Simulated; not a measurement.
System: substitution (removed Sn, added Sr) in SnO₂.

Structure:
```xyz
6
Lattice="4.8265 0.0000 0.0000 0.0000 4.8284 0.0000 0.0000 0.0000 3.2382" Properties=species:S:1:pos:R:3 pbc="T T T"
Sn    2.4133    2.4142    1.6191
Sn    0.0000    0.0000    0.0000
O     1.4793    1.4809    0.0000
O     3.8926    0.9333    1.6191
O     0.9339    3.8951    1.6191
O     3.3472    3.3475    0.0000
```

Method: charge states of a point defect in a periodic supercell, each relaxed, energies over the elements' standard states with the Fermi level at the host's valence band top, point-charge and potential alignment terms added, no band filling term, levels over that top; plane waves with PAW datasets; energies extrapolated to zero smearing. Level: PBE, allowed.

host atoms in supercell 48; wave cutoff 420 eV; k mesh 2×2×2; occupations Gaussian; smearing width 0.01 eV; k shift (0.5, 0.5, 0.5) (mesh steps); start displacement 0 Å; defect kind substitution; removed element Sn; added element Sr; defect place (0.5, 0.5, 0.5) (fraction of the host cell vector); host gap 0.68 eV; static dielectric xx yy zz (14.03, 14.03, 10.9).

What does the calculation give for the formation energy of each charge state against the Fermi level?

The stable charge changes at 0.32 eV (−1/−2) above the valence band top. Of the charges run, the lowest is −1 at the valence band top, −2 at mid-gap and −2 at the conduction band bottom, 0.68 eV higher. With the Fermi level at mid-gap the formation energy is 2.4 eV against the elements' standard states.

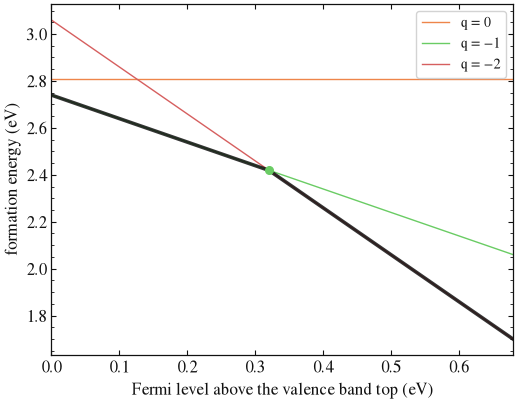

The thick line follows the lowest charge state; the axis spans the host's computed gap.

Limits of the calculation: a crossing between the sampled k points may be missed; charged cell in a neutralising background; coarse k mesh; fractional moment from partly filled bands; narrow smearing for a metal; small supercell; symmetry that the supercell leaves at the site kept.

Wall-clock times with 48 atoms in the input: PBE single point, 14 s on 4 threads of Arm Neoverse V1; PBE relaxation (3 runs), 98 s to 3.4 min each on 4 threads (processor not recorded). Launch command: `dft run input.yaml --threads 4 --pin off --max-ram 6144MiB --backend cpu --events-out ev --progress --plain --runs-dir out`. Each time covers all that its run computed. Some machines were shared with other jobs. The program was a development build.
